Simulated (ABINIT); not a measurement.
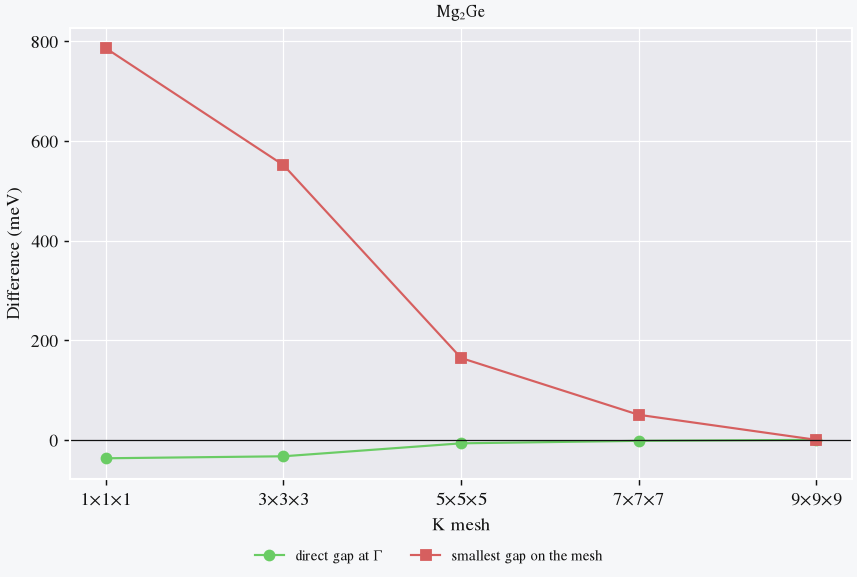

Gaps of antifluorite-type Mg2Ge, space group Fm-3m (No. 225), 3 atoms in the primitive cell (cubic a = 6.378 Å) as the k mesh is raised, all else fixed. The plot shows differences from the last run. Method: PBEsol, JTH PAW PBE v2.0, no spin polarisation, no spin-orbit coupling, 599 eV cutoff (ABINIT 10.8.3 (patched build)).

**Which k mesh is enough for 10 meV?**

The direct gap at Γ starts −37 meV from the last run and stays within 10 meV of it from 5×5×5 on. The smallest gap on the mesh also hangs on how near the points fall to the band edges: over the last three meshes it lies between 0.180 and 0.344 eV, so it isn't settled to 10 meV.

| k mesh | direct gap at Γ (eV) | smallest gap on the mesh (eV) |
| --- | --- | --- |
| 1×1×1 | 0.966 | 0.966 |
| 3×3×3 | 0.970 | 0.731 |
| 5×5×5 | 0.996 | 0.344 |
| 7×7×7 | 1.001 | 0.230 |
| 9×9×9 | 1.003 | 0.180 |

The PAW data sets were made with another functional. Spin-orbit coupling is left out, which matters for Ge. LDA, GGA and most meta-GGA functionals understate gaps.

Timing: 5 timed runs behind this (PBEsol single point; inputs of 3 atoms) took 12 to 55 s of wall time each (median 23 s), on one thread of Arm Neoverse V2. Launch command: `abinit run.abi > log 2>&1`. The hosts were shared with other jobs, which can slow a run.
